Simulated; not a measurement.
Run report: Al$_{2}$Cu, geometry relaxation (part 2 of 2)

The same run, continued: Al$_{2}$Cu (P4/mmm, 3 atoms in the cell); DFT r2SCAN, scalar-relativistic, plane waves, PAW, no spin polarisation; cutoff 500 eV, 10×10×14 k-mesh, Gaussian smearing of 0.1 eV. The structure derives from a Materials Project entry.

Geometry of the input (Å; fractional positions):
```
4.1052  0.0000  0.0000
0.0000  4.1052  0.0000
0.0000  0.0000  2.8913
Al 0.5000  0.0000  0.5000
Al 0.0000  0.5000  0.5000
Cu 0.0000  0.0000  0.0000
```

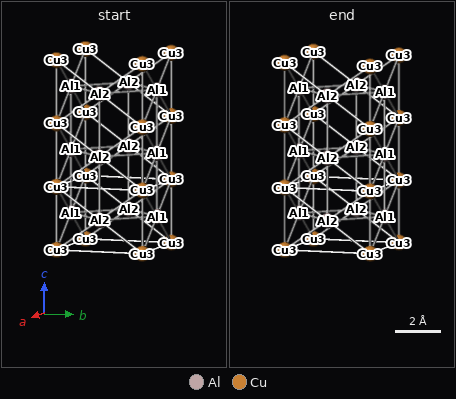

Fig. 1: Before (left) and after (right) the relaxation, at one scale (ball-and-stick view of the cell of the calculation, repeated 1 × 1 × 3, seen slightly off an axis). No atom moves by more than 0.005 Å relative to the cell. Cell: a = b 4.105 → 4.088 Å (−0.4 %), c 2.891 → 2.851 Å (−1.4 %). Volume −2.2 %. Among the contacts that change: Al1–Al1 2.891 → 2.851 Å, Cu3–Cu3 2.891 → 2.851 Å, Al1–Cu3 2.511 → 2.492 Å, Al1–Al2 2.903 → 2.891 Å. The space group stays P4/mmm (No. 123). Over 2 geometry steps the energy falls by 2.8 meV per atom. All forces vanish by symmetry, so only the cell relaxes. Pressure: −2.16 GPa at the start and 0.02 GPa at the end. A last SCF at the same geometry on a re-selected plane-wave basis shifts the energy by +0.1 meV per atom. (Atoms are counted from 1 in the order of the input.)

```
basis re-selected at this cell: Δ(F+E_penalty+E_count) = +1.521e-4 eV, ΔP = -0.003 GPa vs the last step (what re-selecting the basis moved, of the pressure what is left beyond the Pulay correction that the steps carried, after the strain that the cell walked since its last selection, with what the two solves' SCF thresholds leave and, on support functions, any second-order correction that the steps lacked; it is no measure of the basis error at this ecutwfc). This SCF's stress stands 2.68e-2 GPa from its target on what of the cell is left free (relax.cell.stress_tol is 5.00e-2 GPa) and its largest allowed force component is 3.49e-31 eV/Å (relax.f_tol is 5.00e-3 eV/Å): within both
SCF converged after 8 iterations
Free energy (F): -7712.183941 eV
Harris-Foulkes:  -7712.183941 eV  (|F-HF|=5.46e-12)
Internal energy: -7712.179169 eV  (E = F + TS)
E sigma→0 (E₀):  -7712.181555 eV
Entropy (-TS):   -0.004772 eV (-1.591 meV/atom)
Fermi energy:    9.549529 eV
--- Per-component energies (eV) ---
  E_band       = -519.482587
  E_kinetic    = 345.976977
  E_local      = -6169.874299  (includes V_loc(G=0)·N_el)
  E_nonlocal   = 408.256810
  E_hartree    = 2780.575732
  E_xc         = -158.060322
  E_vxc        = -188.884587  (∫ρ·V_xc dr)
  E_paw        = -2619.042032  (= ΣΔE_a)
  E_vpaw       = -488.123072  (= ΣTr[D̂ρ^β])
  E_aug_tail   = 0.000143  (compensation charges beyond the density's cutoff)
  E_vtau       = 12.014164  (kinetic-family band-sum trace: ∫τ·v_τ [+ j·A + Jᵃ·Aᵃ] dr)
  E_ewald      = -2299.590853
  E_core_change = -0.421324  (= ΣΔE_core)
  E_smearing   = -0.004772  (= −TS)
  E_closure    = 0.000000  (closes the sum)
  Σ components = -7712.183941   (vs F -7712.183941, Δ=0.00e0)
--- Forces (eV/Å), atoms counted from 1 ---
  atom   1  Al    -0.00000000     0.00000000     0.00000000
  atom   2  Al     0.00000000     0.00000000     0.00000000
  atom   3  Cu    -0.00000000     0.00000000     0.00000000
  max |Σ_I F_I| component: 7.27e-31 eV/Å
--- Stress (GPa, compression-positive) ---
        0.026805       0.000000       0.000000
        0.000000       0.026805       0.000000
        0.000000       0.000000       0.016514
  P = ⅓ Tr σ = 0.0234 GPa (0.234 kbar)
--- Band table (eV; the first three rows and the last of 168) ---
  k-point 0: bands = ["-108.4609", "-64.2676", "-64.2676", "-64.2454", "-1.7070", "3.8790", "4.3924", "5.0854", "5.3629", "5.3629", "6.8879", "6.8879", "9.6561", "10.5544", "16.2039", "16.2039", "16.2940"]
  k-point 1: bands = ["-108.4608", "-64.2675", "-64.2675", "-64.2462", "-1.6062", "3.9121", "4.4301", "5.0957", "5.2502", "5.2502", "7.0821", "7.0821", "9.7114", "10.6148", "14.5841", "16.2945", "16.2945"]
  k-point 2: bands = ["-108.4607", "-64.2673", "-64.2673", "-64.2484", "-1.3053", "4.0055", "4.5318", "5.0133", "5.0133", "5.1243", "7.5659", "7.5659", "9.8809", "10.7897", "12.5508", "16.5563", "16.5563"]
  k-point 167: bands = ["-108.4600", "-64.2663", "-64.2663", "-64.2612", "3.7437", "3.7437", "5.0314", "5.1367", "5.4441", "5.8012", "7.0501", "7.0501", "8.5983", "8.7136", "9.7775", "9.7775", "12.2566"]
--- Relaxed structure (3 steps of the walk, 3 accepted, 1 SCFs on fresh bases) ---
  F+E_penalty+E_count = -7712.18394130 eV   max|allowed force component| = 3.492e-31 eV/Å   (the final SCF, on the basis selected at the relaxed cell)
  cell:  # Å, volume = 47.6513 Å³
    - [4.088028281468192, 1.0823214335409618e-34, 0.0]
    - [1.0823214335409618e-34, 4.088028281468192, 0.0]
    - [0.0, 0.0, 2.8513253938878145]
  atoms:
    - { symbol: Al, position: [0.5, -7.63584075491282e-39, 0.5] }
    - { symbol: Al, position: [1.4355380619232949e-36, 0.5, 0.5] }
    - { symbol: Cu, position: [-7.177690309616481e-37, -3.6270243585827967e-37, 0.0] }
```

**Trajectory as extended XYZ (Å, eV, eV/Å), 4 frames, from step=1 to step=4**
```
3
Lattice="4.1052 0.0000 0.0000 0.0000 4.1052 0.0000 0.0000 0.0000 2.8913" Properties=species:S:1:pos:R:3:forces:R:3 step=1 energy=-7712.17564 pressure_GPa=-2.16
Al    2.0526    0.0000    1.4457    0.0000   0.0000   0.0000
Al    0.0000    2.0526    1.4457    0.0000   0.0000   0.0000
Cu    0.0000    0.0000    0.0000    0.0000   0.0000   0.0000
3
Lattice="4.0932 0.0000 0.0000 0.0000 4.0932 0.0000 0.0000 0.0000 2.8622" Properties=species:S:1:pos:R:3:forces:R:3 step=2 energy=-7712.18342 pressure_GPa=-0.62
Al    2.0466    0.0000    1.4311    0.0000   0.0000   0.0000
Al    0.0000    2.0466    1.4311    0.0000   0.0000   0.0000
Cu    0.0000    0.0000    0.0000    0.0000   0.0000   0.0000
3
Lattice="4.0880 0.0000 0.0000 0.0000 4.0880 0.0000 0.0000 0.0000 2.8513" Properties=species:S:1:pos:R:3:forces:R:3 step=3 energy=-7712.18409 pressure_GPa=0.03
Al    2.0440    0.0000    1.4257    0.0000   0.0000   0.0000
Al    0.0000    2.0440    1.4257    0.0000   0.0000   0.0000
Cu    0.0000    0.0000    0.0000    0.0000   0.0000   0.0000
3
Lattice="4.0880 0.0000 0.0000 0.0000 4.0880 0.0000 0.0000 0.0000 2.8513" Properties=species:S:1:pos:R:3:forces:R:3 step=4 energy=-7712.18394 pressure_GPa=0.02
Al    2.0440    0.0000    1.4257    0.0000   0.0000   0.0000
Al    0.0000    2.0440    1.4257    0.0000   0.0000   0.0000
Cu    0.0000    0.0000    0.0000    0.0000   0.0000   0.0000
```

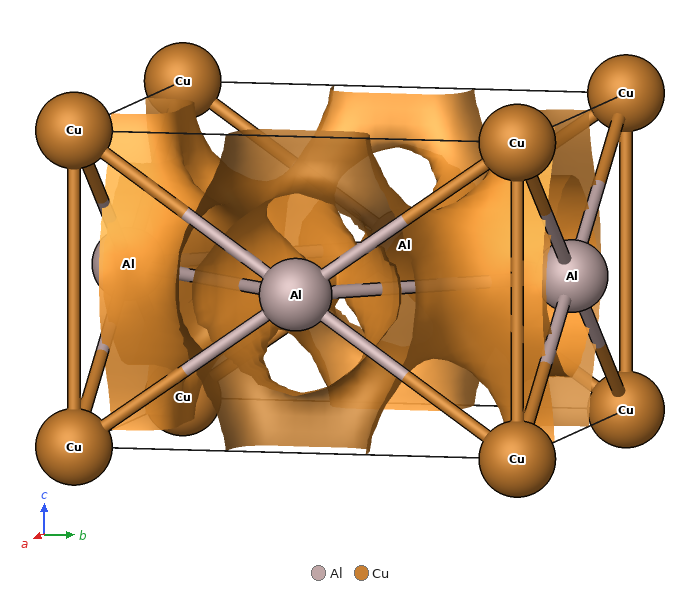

Fig. 2: Isosurface of the electron localisation function at 0.55 (orange), seen slightly off an axis. Core shells and regions of very low density are left out. Sticks mark near contacts. The outline is the cell set on symmetry axes. Values along some short contacts: Al–Cu (2.49 Å): the ELF peaks at about 0.60 between the atoms. Al–Al (2.85 Å): the ELF peaks at about 0.65 between the atoms. The fields are those of the smooth PAW valence density.

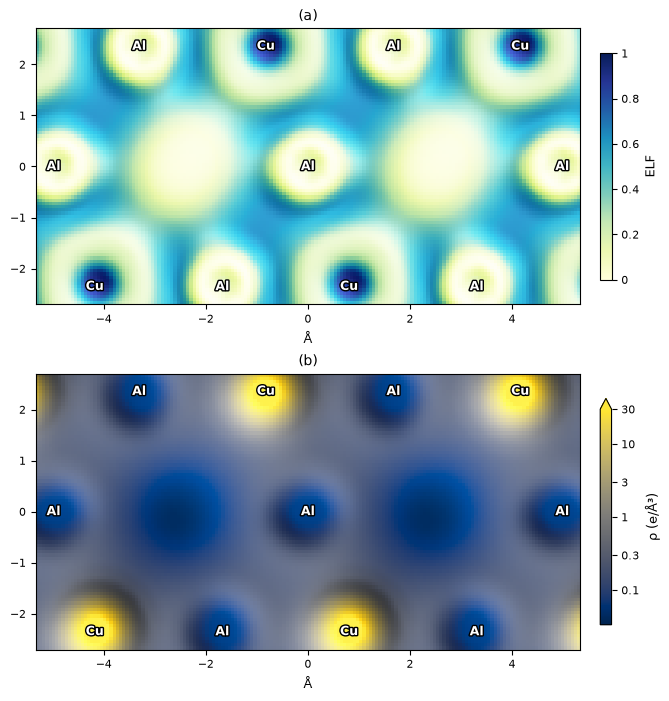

Fig. 3: (a) ELF; (b) valence electron density on the (111) plane of the conventional cell. Atoms in the plane: Al and Cu. Al–Cu (2.49 Å): the density is about 0.31 e/Å³ at the midpoint; the ELF peaks at about 0.60 between the atoms. Away from the nuclei the density in this plane falls to 0.03 e/Å³ at its lowest. The strong features right at Cu lie inside the PAW spheres (semicore, d or f shells) and say nothing about bonding.

**Key numbers**

- outcome: converged
- space group (tolerance 0.01 Å): P4/mmm (123)
- electrons treated: 25
- free energy: −7712.1839 eV
- Fermi energy: 9.550 eV
- gap on the k-point mesh: none (metallic)
- pressure: 0.02 GPa
- final volume: 47.65 Å³
- largest force (length of the vector) at the end: under 0.001 eV/Å
- final cell: a = 4.088 Å, b = 4.088 Å, c = 2.851 Å, α = 90.00°, β = 90.00°, γ = 90.00°
- hardware: 2 threads of Intel Xeon @ 2.50GHz (Skylake/Cascade Lake), 189 GiB of memory available, shared host
- wall time: 75 s (CPU time 2.4 min)
- peak memory: 0.59 GiB
